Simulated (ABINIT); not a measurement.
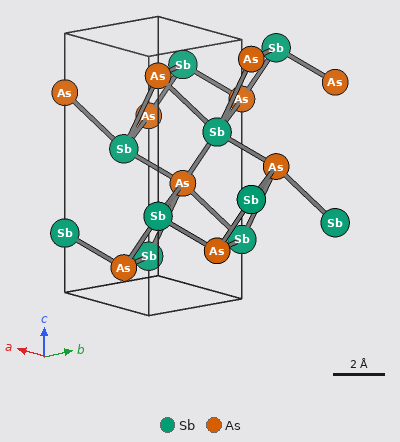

*The input geometry (ball-and-stick view of the cell 3 times as large as that of the calculation, set on its symmetry axes, repeated 1 × 2 × 1, seen at an oblique angle).*

Near neighbours in the crystal (not all of them lie inside the picture): Sb has 6 As at 2.73 to 3.30 Å; As has 6 Sb at 2.73 to 3.30 Å.

**SbAs: band-structure run (part 1 of 2)**

The run: band-structure run of SbAs (R3m, 2 atoms in the cell). Method and program: Kohn-Sham DFT of a periodic cell, AM05, JTH PAW PBE v2.0, no spin polarisation (ABINIT 10.8.3).

The structure derives from a Materials Project entry.

**What the program printed**
```
.Version 10.8.3 of ABINIT
 DATASET    1 : space group R3 m (#160); Bravais hR (rhombohedral)
================================================================================
 Values of the parameters that define the memory need for DATASET  1.
     intxc =       0    ionmov =       0      iscf =      17    lmnmax =      18
     lnmax =       6     mgfft =      30  mpssoang =       3    mqgrid =    3001
     natom =       2  nloc_mem =       2    nspden =       1   nspinor =       1
    nsppol =       1      nsym =       6    n1xccc =       1    ntypat =       2
    occopt =       3   xclevel =       2
       mpw =        1014          nfft =       27000          nkpt =          65
 PAW method is used; the additional fine FFT grid is defined by:
   mgfftf=        45    nfftf =     91125
================================================================================
================================================================================

 DATASET    2 : space group R3 m (#160); Bravais hR (rhombohedral)
================================================================================
 Values of the parameters that define the memory need for DATASET  2.
     intxc =       0    ionmov =       0      iscf =      -2    lmnmax =      18
     lnmax =       6     mgfft =      30  mpssoang =       3    mqgrid =    3001
     natom =       2  nloc_mem =       2    nspden =       1   nspinor =       1
    nsppol =       1      nsym =       6    n1xccc =       1    ntypat =       2
    occopt =       3   xclevel =       2
       mpw =        1004          nfft =       27000          nkpt =          12
 PAW method is used; the additional fine FFT grid is defined by:
   mgfftf=        45    nfftf =     91125
================================================================================
================================================================================

--------------------------------------------------------------------------------
------------- Echo of variables that govern the present computation ------------
--------------------------------------------------------------------------------
 -outvars: echo values of preprocessed input variables --------
            acell      8.3066971404E+00  8.3066971404E+00  8.3066971404E+00 Bohr
              amu      1.21753000E+02  7.49215900E+01
             ecut      1.50000000E+01 Hartree
           enunit           1
           getden1          0
           getden2          1
             iscf1         17
             iscf2         -2
              ixc     -120135
           jdtset        1    2
           kptopt1          1
           kptopt2         -2
         kptrlatt        8    0    0      0    8    0      0    0    8
          kptrlen1     6.14603677E+01
          kptrlen2     3.00000000E+01
            natom           2
            nband1         19
            nband2         23
           nbdbuf1          0
           nbdbuf2          2
           ndtset           2
           ndivsm1          0
           ndivsm2          5
            ngfft          30      30      30
          ngfftdg          45      45      45
             nkpt1         65
             nkpt2         12
            nstep         100
             nsym           6
           ntypat           2
           occopt           3
        pawecutdg      3.00000000E+01 Hartree
         pawxcdev           0
        prtebands           0
           prteig1          0
           prteig2          1
           prtvol1          0
           prtvol2         -3
            prtwf           0
            rprim      4.6243084560E-01  2.6698457320E-01  8.4550396260E-01
                      -4.6243084560E-01  2.6698457320E-01  8.4550396260E-01
                       0.0000000000E+00 -5.3396914640E-01  8.4550396260E-01
           shiftk1     0.00000000E+00  0.00000000E+00  0.00000000E+00
           shiftk2     5.00000000E-01  5.00000000E-01  5.00000000E-01
          spgroup         160
           tolvrs1     1.00000000E-09
           tolvrs2     0.00000000E+00
           tolwfr1     0.00000000E+00
           tolwfr2     1.00000000E-12
           tsmear      1.83747000E-03 Hartree
            typat      1  2
           useylm           1
           xangst      1.3841900335E-17  1.0000011327E-10  8.5953853658E+00
                      -6.8966133318E-17  1.0000029289E-10  2.5544198338E+00
            xcart      2.6157400696E-17  1.8897282664E-10  1.6242924288E+01
                      -1.3032710393E-16  1.8897316608E-10  4.8271538965E+00
             xred      7.7090158999E-01  7.7090158999E-01  7.7090158995E-01
                       2.2910041001E-01  2.2910041001E-01  2.2910040996E-01
            znucl       51.00000   33.00000

================================================================================

 chkinp: Checking input parameters for consistency, jdtset=   1.

 chkinp: Checking input parameters for consistency, jdtset=   2.

================================================================================
== DATASET  1 ==================================================================

--- !DatasetInfo
iteration_state: {dtset: 1, }
dimensions: {natom: 2, nkpt: 65, mband: 19, nsppol: 1, nspinor: 1, nspden: 1, mpw: 1014, }
cutoff_energies: {ecut:  15.0, pawecutdg:  30.0, }
electrons: {nelect:   3.00000000E+01, charge:   0.00000000E+00, occopt:   3.00000000E+00, tsmear:   1.83747000E-03, }
meta: {optdriver: 0, ionmov: 0, optcell: 0, iscf: 17, paral_kgb: 0, }
...

 Real(R)+Recip(G) space primitive vectors, cartesian coordinates (Bohr,Bohr^-1):
 R(1)=  3.8412730  2.2177600  7.0233453  G(1)=  0.1301652  0.0751509  0.0474608
 R(2)= -3.8412730  2.2177600  7.0233453  G(2)= -0.1301652  0.0751509  0.0474608
 R(3)=  0.0000000 -4.4355200  7.0233453  G(3)=  0.0000000 -0.1503018  0.0474608
 Unit cell volume ucvol=  3.5899218E+02 bohr^3
 Angles (23,13,12)=  5.50881542E+01  5.50881542E+01  5.50881542E+01 degrees

 Coarse grid specifications (used for wave-functions):

 getcut: wavevector=  0.0000  0.0000  0.0000  ngfft=  30  30  30
         ecut(hartree)=     15.000   => boxcut(ratio)=   2.07322

 Fine grid specifications (used for densities):

 getcut: wavevector=  0.0000  0.0000  0.0000  ngfft=  45  45  45
         ecut(hartree)=     30.000   => boxcut(ratio)=   2.14913

--- Pseudopotential description ------------------------------------------------
- pspini: atom type   1  psp file is ./Sb.GGA_PBE-JTH.xml
 Pseudopotential format is: paw10
 basis_size (lnmax)=  6 (lmn_size= 18), orbitals=   0   0   1   1   2   2
 Spheres core radius: rc_sph= 2.40089151
 Shapefunction is BESSEL type: shapef(r,l)=aa(1,l)*jl(q(1,l)*r)+aa(2,l)*jl(q(2,l)*r)
 Radius for shape functions =  2.00542650
 Compensation charge density is not taken into account in XC energy/potential

- pspini: atom type   2  psp file is ./As.GGA_PBE-JTH.xml
 Pseudopotential format is: paw10
 basis_size (lnmax)=  6 (lmn_size= 18), orbitals=   0   0   1   1   2   2
 Spheres core radius: rc_sph= 2.10391912
 Shapefunction is BESSEL type: shapef(r,l)=aa(1,l)*jl(q(1,l)*r)+aa(2,l)*jl(q(2,l)*r)
 Radius for shape functions =  1.70360438
 Compensation charge density is not taken into account in XC energy/potential

   1.47057955E+03                                ecore*ucvol(ha*bohr**3)
--------------------------------------------------------------------------------

================================================================================

--- !BeginCycle
iteration_state: {dtset: 1, }
solver: {iscf: 17, nstep: 100, nline: 4, wfoptalg: 10, }
tolerances: {tolvrs: 1.00E-09, }
...

     iter   Etot(hartree)      deltaE(h)  residm     nres2
 ETOT  1  -195.49151975766    -1.955E+02 2.370E+01 9.159E-01
 ETOT  2  -196.45135259818    -9.598E-01 5.002E-02 6.640E-01
 ETOT  3  -196.44933420437     2.018E-03 2.360E-02 1.667E-01
 ETOT  4  -196.44893996072     3.942E-04 1.813E-03 1.208E-02
 ETOT  5  -196.44894684280    -6.882E-06 3.578E-04 1.261E-03
 ETOT  6  -196.44895363410    -6.791E-06 1.051E-04 1.603E-04
 ETOT  7  -196.44895580427    -2.170E-06 2.095E-05 9.682E-06
 ETOT  8  -196.44895593357    -1.293E-07 3.822E-05 2.203E-06
 ETOT  9  -196.44895597804    -4.447E-08 5.668E-06 2.480E-07
 ETOT 10  -196.44895598012    -2.088E-09 1.442E-05 2.371E-08
 ETOT 11  -196.44895598027    -1.474E-10 2.109E-06 1.607E-09
 ETOT 12  -196.44895598031    -3.706E-11 5.369E-06 2.130E-10

 At SCF step   12       nres2   =  2.13E-10 < tolvrs=  1.00E-09 =>converged.

 Cartesian components of stress tensor (hartree/bohr^3)
  sigma(1 1)=  4.66130268E-05  sigma(3 2)=  0.00000000E+00
  sigma(2 2)=  4.66130259E-05  sigma(3 1)=  0.00000000E+00
  sigma(3 3)=  6.53715480E-05  sigma(2 1)=  0.00000000E+00

--- !ResultsGS
iteration_state: {dtset: 1, }
comment   : Summary of ground state results
lattice_vectors:
- [  3.8412730,   2.2177600,   7.0233453, ]
- [ -3.8412730,   2.2177600,   7.0233453, ]
- [  0.0000000,  -4.4355200,   7.0233453, ]
lattice_lengths: [   8.30670,    8.30670,    8.30670, ]
lattice_angles: [ 55.088,  55.088,  55.088, ] # degrees, (23, 13, 12)
lattice_volume:   3.5899218E+02
convergence: {deltae: -3.706E-11, res2:  2.130E-10, residm:  5.369E-06, diffor: null, }
etotal    :  -1.96448956E+02
entropy   :   0.00000000E+00
fermie    :   2.32879613E-01
cartesian_stress_tensor: # hartree/bohr^3
- [  4.66130268E-05,   0.00000000E+00,   0.00000000E+00, ]
- [  0.00000000E+00,   4.66130259E-05,   0.00000000E+00, ]
- [  0.00000000E+00,   0.00000000E+00,   6.53715480E-05, ]
pressure_GPa:  -1.5554E+00
xred      :
- [  7.7090E-01,   7.7090E-01,   7.7090E-01, Sb]
- [  2.2910E-01,   2.2910E-01,   2.2910E-01, As]
cartesian_forces: # hartree/bohr
- [  6.91853697E-20,  -7.30922843E-21,  -1.38753277E-03, ]
- [ -6.91853697E-20,   7.30922843E-21,   1.38753277E-03, ]
force_length_stats: {min:   1.38753277E-03, max:   1.38753277E-03, mean:   1.38753277E-03, }
...

 Integrated electronic density in atomic spheres:
 ------------------------------------------------
 Atom  Sphere_radius  Integrated_density
    1        2.40089         12.41043709
    2        2.10392         12.58224946

================================================================================

 ----iterations are completed or convergence reached----

 Mean square residual over all n,k,spin=   79.829E-10; max=  53.693E-07
 reduced coordinates (array xred) for    2 atoms
       0.770901589992      0.770901589992      0.770901589949
       0.229100410007      0.229100410007      0.229100409964
 rms dE/dt=  9.7459E-03; max dE/dt=  9.8688E-03; dE/dt below (all hartree)
    1       0.009868815906      0.009868815906      0.009868815906
    2      -0.009621427714     -0.009621427714     -0.009621427714

 cartesian coordinates (angstrom) at end:
    1      0.00000000000000     0.00000000010000     8.59538536580000
    2     -0.00000000000000     0.00000000010000     2.55441983380000

 cartesian forces (hartree/bohr) at end:
    1      0.00000000000000    -0.00000000000000    -0.00138753276775
    2     -0.00000000000000     0.00000000000000     0.00138753276775
 frms,max,avg= 8.0109242E-04 1.3875328E-03   0.000E+00  0.000E+00 -1.761E-05 h/b

 cartesian forces (eV/Angstrom) at end:
    1      0.00000000000000    -0.00000000000000    -0.07134980365728
    2     -0.00000000000000     0.00000000000000     0.07134980365728
 frms,max,avg= 4.1193828E-02 7.1349804E-02   0.000E+00  0.000E+00 -9.056E-04 e/A
 length scales=  8.306697140418  8.306697140418  8.306697140418 bohr
              =  4.395714821600  4.395714821600  4.395714821600 angstroms
 Fermi (or HOMO) energy (eV) =   6.33698   Average Vxc (eV)=  -9.41564
 Eigenvalues (   eV  ) for nkpt=  65  k points:
 kpt#   1, nband= 19, wtk=  0.00195, kpt=  0.0000  0.0000  0.0000 (reduced coord)
 -29.69011  -29.69011  -29.67784  -29.67784  -29.67259  -23.08429  -23.08429  -23.05442
 -23.05442  -23.05124   -7.34414    0.71065    4.00207    4.44434    4.44434    8.09912
   9.08577    9.08577   12.32820
 prteigrs : prtvol=0 or 1, do not print more k-points.

--- !EnergyTerms
iteration_state     : {dtset: 1, }
comment             : Components of total free energy in Hartree
kinetic             :  8.00158586465404E+00
hartree             :  5.81017183048739E+01
xc                  : -4.43657084987652E+00
Ewald energy        : -1.12000714739032E+02
psp_core            :  4.09641107442267E+00
local_psp           : -1.64273484599661E+02
PAW spherical_terms :  1.40621577364357E+01
internal            : -1.96448897208183E+02
'-kT*entropy'       : -6.16562950567926E-05
total_energy        : -1.96448958864478E+02
total_energy_eV     : -5.34564849728215E+03
...

--- !EnergyTermsDC
iteration_state     : {dtset: 1, }
comment             : '"Double-counting" decomposition of free energy'
band_energy         : -1.92362157515908E+01
Ewald energy        : -1.12000714739032E+02
psp_core            :  4.09641107442267E+00
xc_dc               : -5.71484268168808E+01
PAW spherical_terms : -1.21599480909323E+01
internal            : -1.96448894324014E+02
'-kT*entropy'       : -6.16562950567926E-05
total_energy_dc     : -1.96448955980309E+02
total_energy_dc_eV  : -5.34564841879990E+03
...

--- !EnergyTermsWithPAWCore
iteration_state     : {dtset: 1, }
comment             : 'Components of total free energy, including PAW core contributions'
Total energy        : -8.73447627320488E+03
Total energy DC     : -8.73447627032071E+03
Total energy (eV)   : -2.37677207526535E+05
Total energy DC (eV): -2.37677207448052E+05
...

 Cartesian components of stress tensor (hartree/bohr^3)
  sigma(1 1)=  4.66130268E-05  sigma(3 2)=  0.00000000E+00
  sigma(2 2)=  4.66130259E-05  sigma(3 1)=  0.00000000E+00
  sigma(3 3)=  6.53715480E-05  sigma(2 1)=  0.00000000E+00

-Cartesian components of stress tensor (GPa)         [Pressure= -1.5554E+00 GPa]
- sigma(1 1)=  1.37140260E+00  sigma(3 2)=  0.00000000E+00
- sigma(2 2)=  1.37140257E+00  sigma(3 1)=  0.00000000E+00
- sigma(3 3)=  1.92329734E+00  sigma(2 1)=  0.00000000E+00

================================================================================
== DATASET  2 ==================================================================

--- !DatasetInfo
iteration_state: {dtset: 2, }
dimensions: {natom: 2, nkpt: 12, mband: 23, nsppol: 1, nspinor: 1, nspden: 1, mpw: 1004, }
cutoff_energies: {ecut:  15.0, pawecutdg:  30.0, }
electrons: {nelect:   3.00000000E+01, charge:   0.00000000E+00, occopt:   3.00000000E+00, tsmear:   1.83747000E-03, }
meta: {optdriver: 0, ionmov: 0, optcell: 0, iscf: -2, paral_kgb: 0, }
...

 mkfilename : getden/=0, take file _DEN from output of DATASET   1.
```

Run time: the AM05 band structure behind this (2 atoms in its input) needed 63 s of wall time on one thread of Arm Neoverse V1. Command: `abinit run.abi > log 2>&1`. The host was shared with other jobs.
